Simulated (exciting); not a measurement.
# Energy of I along an even scaling of the cell

System: I (C2/m, 1 atom in the cell).
Method: Kohn-Sham DFT of a periodic cell, PBEsol, all-electron LAPW+lo, shipped species files, no spin polarisation (exciting sodium).

The 7 runs differ only in the geometry, by an even scaling of the cell at fixed fractional positions. The structure derives from a Materials Project entry.

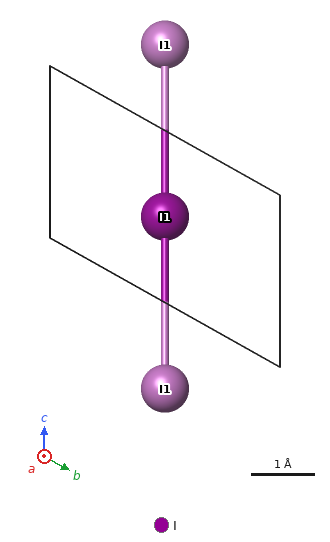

Figure 1. The structure of run 4 (ball-and-stick view of the cell of the calculation, along the a axis; neighbours outside the cell are drawn fainter; atoms are numbered from 1 in the order of the input).

### Input of run 4
```
<input>
  <title>I</title>
  <structure speciespath="./" tshift="false">
    <crystal scale="1">
      <basevect>4.796779844069 -7.004505976693 0.000000000000</basevect>
      <basevect>4.796779844069 7.004505976693 0.000000000000</basevect>
      <basevect>-3.063009524227 0.000000000000 4.499622711902</basevect>
    </crystal>
    <species speciesfile="I.xml" rmt="2.3">
      <atom coord="0.500000000000 0.500000000000 0.500000000000"/>
    </species>
  </structure>
  <groundstate do="fromscratch" ngridk="7 7 11" rgkmax="9" gmaxvr="14" lmaxapw="10" lmaxmat="10" lmaxvr="8" xctype="GGA_PBE_SOL" stype="Fermi Dirac" swidth="0.00183747" nempty="8" ValenceRelativity="iora*" epsengy="1e-05" epspot="1e-05" maxscl="60" tforce="true" outputlevel="normal"/>
</input>
```

Command:
```bash
OMP_NUM_THREADS=1 exciting_smp
```

Lattice vectors (Å) and fractional positions of run 4:
```
   2.538347   -3.706625    0.000000
   2.538347    3.706625    0.000000
  -1.620875    0.000000    2.381098
I   0.500000  0.500000  0.500000
```

Run 3 has the same physical settings and fractional positions; its lattice vectors (Å) are:
```
   2.521310   -3.681748    0.000000
   2.521310    3.681748    0.000000
  -1.609996    0.000000    2.365117
```

### Results, with one run withheld

```tsv
run	volume per atom (Å³)	free energy per atom, from the lowest run given (meV)
1	42.118	6.07
2	43.014	0.87
3	43.910	?
4	44.806	0.00
5	45.702	2.92
6	46.598	8.19
7	47.494	14.99
```

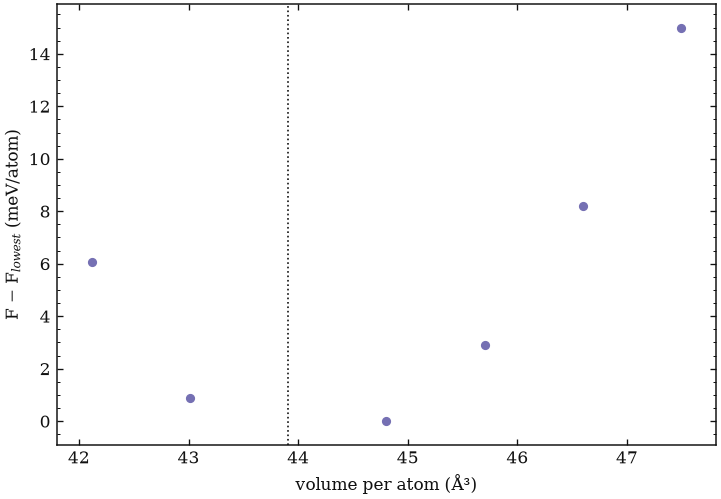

Figure 2. Free energy per atom of the runs given; the dotted line marks run 3.

What should run 3 give?

A cubic polynomial in V^(−2/3) (the Birch–Murnaghan form), fitted to the 6 runs given, misses them by at most 0.13 meV per atom. With x = V^(−2/3) − 0.07917 Å⁻², it reads F = 0.076308 − 2166.3 x + 1.0654e+06 x² + 2.0251e+07 x³ (meV per atom). At run 3 it gives −0.97 meV per atom, and the run itself gives −0.79. The fit has its minimum at 44.063 Å³ per atom, where V d²F/dV² gives 23.4 GPa. Cell shape and fractional positions are held, so this is the stiffness under even scaling; the relaxed bulk modulus wasn't computed and can be far lower in a crystal of layers, chains or molecules like this one.

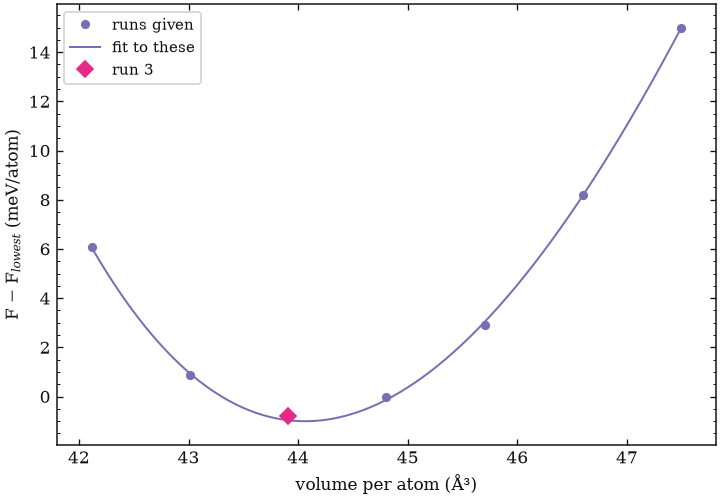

Figure 3. The fit and the withheld run.

### Some lines of the output (run 3)
```
[...]
 Absolute change in total energy   (target) :  0.644838E-03  ( 0.100000E-04)
 Total energy                               :     -7116.09766479
 Fermi energy                               :         0.07786360
 DOS at Fermi energy (states/Ha/cell)       :        16.13698036
 Absolute change in total energy   (target) :  0.217009E-03  ( 0.100000E-04)
 Total energy                               :     -7116.09765866
 Fermi energy                               :         0.07786359
 DOS at Fermi energy (states/Ha/cell)       :        16.13693863
 Absolute change in total energy   (target) :  0.612390E-05  ( 0.100000E-04)
 Total energy                               :     -7116.09765948
 DOS at Fermi energy (states/Ha/cell)       :        16.13694614
 Absolute change in total energy   (target) :  0.820340E-06  ( 0.100000E-04)
 Total energy                               :     -7116.09766050
 DOS at Fermi energy (states/Ha/cell)       :        16.13694889
```

Notes: The cell holds an odd number of electrons but the run has no spin polarisation, so it comes out as a metal.

Wall time of the runs: PBEsol equation of state (6 runs), 4.4 to 5.6 min each; PBEsol single point, 5.7 min. They ran on one thread of Arm Neoverse N1. Each time covers all that its run computed. The hosts were shared with other jobs.
